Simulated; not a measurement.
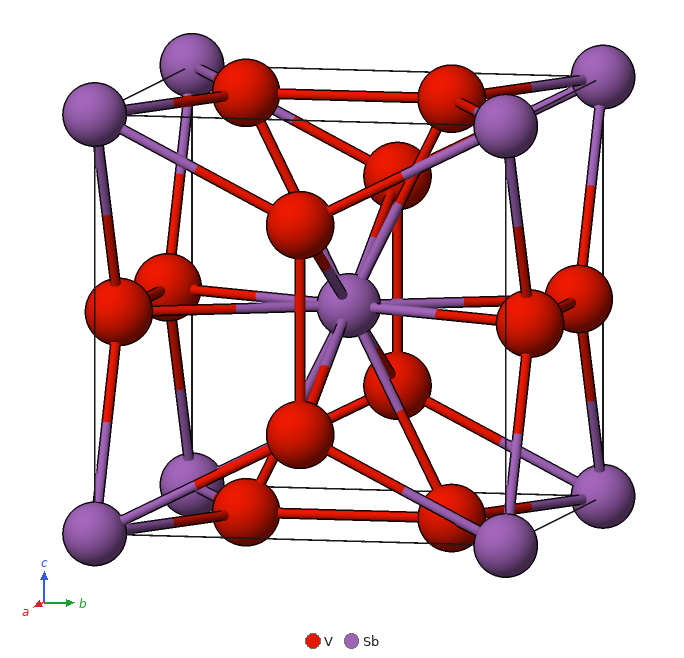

Drawn in the ball-and-stick manner and seen slightly off an axis. One conventional unit cell is outlined, and atoms on its boundary appear in each equivalent place.

Pairs joined by sticks: Sb–V up to 3.51 Å, V–V up to 2.74 Å (cut-off distances).

### What is the formula unit?

V$_{3}$Sb. The cell holds 6 V, 2 Sb, counting shared atoms by their share.

### Which Bravais lattice does it have?

Primitive cubic.

### Which of the 230 space groups is it?

Pm-3n (No. 223), with V on 6c and Sb on 2a.

### What kind of network do the bonds form?

The bonds build a three-dimensional framework.

The picture shows a structure as deposited in the Crystallography Open Database, scaled to 104.8 % of the listed volume; the geometry isn't optimised. A calculation with the program used it as input.

At this level of theory the cell isn't at rest (stretched, at -4 GPa), so its distances can differ from those at equilibrium, the more so the softer the solid.

The run behind this (8 atoms in its input) took 1.8 min of wall time on one thread (processor not recorded). The program was a development build.
